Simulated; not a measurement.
System: Y₂C, space group R-3m (No. 166).

Starting cell:
```
CELL_PARAMETERS angstrom
1.76574 1.01945 6.01979
-1.76574 1.01945 6.01979
0.00000 -2.03891 6.01979
ATOMIC_POSITIONS crystal
Y 0.26002 0.26002 0.26002
Y 0.73998 0.73998 0.73998
C 0.00000 0.00000 0.00000
```

Input of one of the runs behind the figure:
```
crystal:
  lattice:
    - [1.7657442001, 1.0194528892, 6.0197888083]
    - [-1.7657442001, 1.0194528892, 6.0197888083]
    - [0.0, -2.0389057785, 6.0197888083]
  atoms:
    - { symbol: "Y", position: [0.2600207945, 0.2600207945, 0.2600207945] }
    - { symbol: "Y", position: [0.7399792055, 0.7399792055, 0.7399792055] }
    - { symbol: C, position: [0.0, 0.0, 0.0] }
basis:
  ecutwfc: 420
kpoints:
  mp_grid: { grid: [12, 12, 12] }
hamiltonian:
  xc: lda
scf:
  occupations: { method: fermi_dirac, width: 0.15 }
output:
  eigenvalues: true
phonons:
  method: dfpt
  eigenvectors: true
```

Command:
```bash
dft run input.yaml --threads 1 --pin off --max-ram 3072MiB --backend cpu --events-out ev --progress --plain --runs-dir out
```

Method: mode Grüneisen parameters, minus d ln(frequency) over d ln(volume), from cells at 0.98 and 1.02 times the rest volume with shape and atoms relaxed, modes matched by rank; plane waves with PAW datasets, Γ-centred k mesh. Level: LDA, no spin polarisation.

- wave cutoff: 420 eV
- k mesh: 12×12×12
- occupations: Fermi–Dirac
- smearing width: 0.15 eV
- phonon method: linear response
- q mesh: 1×1×1

Predict the mode Grüneisen parameters against frequency.

They run from 0.64 to 0.92; none is negative, so every mode shown stiffens under compression.

```json
{"at": "(0 0 0)", "frequency (cm⁻¹)": "139.9", "γ": "0.64"}
{"at": "(0 0 0)", "frequency (cm⁻¹)": "139.9", "γ": "0.64"}
{"at": "(0 0 0)", "frequency (cm⁻¹)": "229.1", "γ": "0.92"}
{"at": "(0 0 0)", "frequency (cm⁻¹)": "365.7", "γ": "0.70"}
{"at": "(0 0 0)", "frequency (cm⁻¹)": "365.7", "γ": "0.70"}
{"at": "(0 0 0)", "frequency (cm⁻¹)": "411.6", "γ": "0.81"}
```

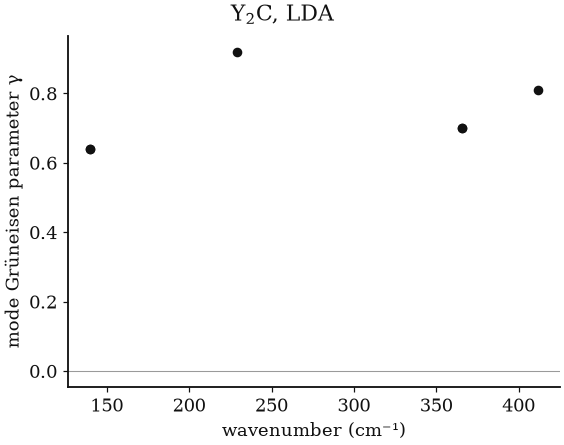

Caveats: metal sensitive to the k mesh.

Wall-clock times: LDA cell relaxation (3 atoms), 19 s; LDA fixed-volume relaxation (2 runs, 3 atoms), 62 to 63 s each; LDA phonon run (3 runs), 2.4 to 7.4 min each. They ran on one thread of AMD EPYC 9R45 (Zen 5) or Arm Neoverse V1. This isn't a like-for-like benchmark. The hosts were shared, so the times are rough. The program was a development build.
